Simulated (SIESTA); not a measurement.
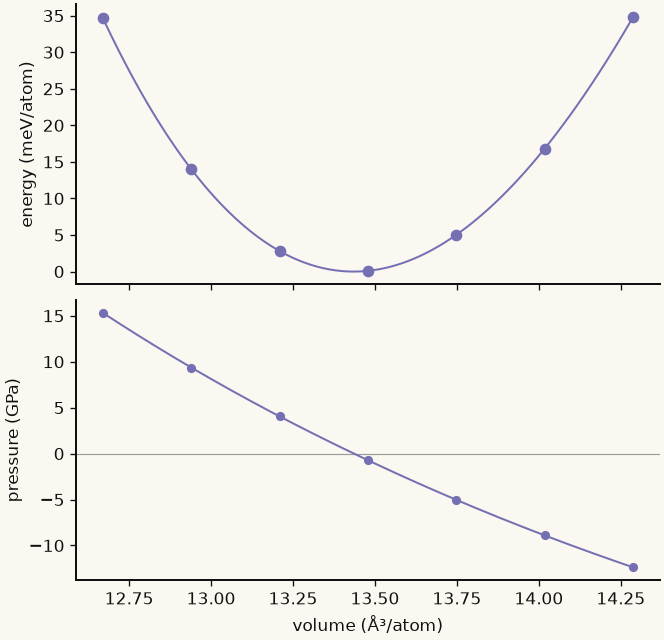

The picture above shows the energy and pressure against volume for Si₂W, space group I4/mmm (No. 139).

Cell as given: a = 4.527 Å, b = 4.527 Å, c = 4.527 Å, α = 138.42°, β = 138.42°, γ = 60.27°; 3 atoms.

Method: DFT in numerical atomic orbitals with pseudopotentials, no spin polarisation; energies at scaled volumes of the given cell, shape and fractions fixed, counted from the fit's minimum, third-order Birch-Murnaghan fit (SIESTA 5.4.2). Level: PBEsol.

k mesh 12×12×12; occupations Fermi–Dirac; smearing width 0.05 eV; potentials PseudoDojo 0.4 standard, converted to PSML, two zetas on semicore shells; program settings basis DZP, mesh cutoff 800 Ry.

Tabulate the plotted points.

| volume (Å³/atom) | energy (meV/atom) | pressure (GPa) |
| --- | --- | --- |
| 12.67 | 34.65 | 15.32 |
| 12.94 | 14.00 | 9.37 |
| 13.21 | 2.81 | 4.05 |
| 13.48 | 0.11 | −0.72 |
| 13.75 | 5.02 | −5.03 |
| 14.02 | 16.83 | −8.90 |
| 14.29 | 34.80 | −12.37 |

Limits of the calculation: mulliken charges mean little with such far-reaching orbitals; short basis over semicore shells; the atomic fractions, and in a volume scan the shape, are frozen while scaling, which makes layered, chain and framework solids too stiff.

Run time: the PBEsol equation of state behind this (3 atoms in its input) needed 17 min of wall time on one thread of Arm Neoverse V2. The host was shared with other jobs, which can slow a run.
